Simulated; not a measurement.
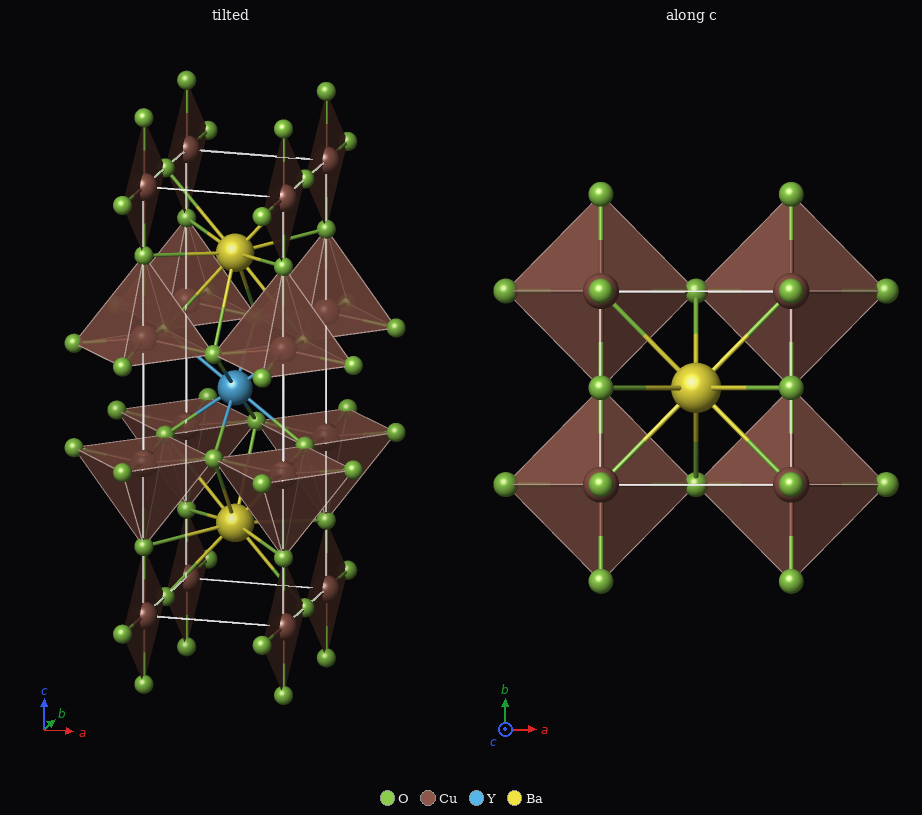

We look at a polyhedral model of the crystal slightly off an axis and along the c axis. Atoms at the boundary of the conventional unit cell (the box) are drawn once for each face, edge or corner they touch. Some atoms of the next cells are drawn as well.

Ba2YCu3O7, space group Pmmm (No. 47), a = 3.83 Å, b = 3.90 Å, c = 11.68 Å, α = 90.00°, β = 90.00°, γ = 90.00°.

Computational set-up: DFT, PAW plane waves, PBE, a basis cut at 420 eV, Brillouin-zone sampling on a 5×5×2 mesh, Fermi-Dirac smearing of 0.1 eV, collinear spins.

> How large a gap does the method give, if there is one?

No gap: in this calculation bands cross the Fermi level.

> Give the pressure and its sign.

The computed pressure is 1.4 GPa (compressed: it would expand).

What is drawn is a structure as deposited in the Crystallography Open Database, scaled to 101.2 % of the listed volume; it hasn't been relaxed. The program was used for an electronic-structure calculation on it.

Run time: the run behind this (13 atoms in its input) needed 81 s of wall time on 2 threads (processor not recorded). The program was a development build.
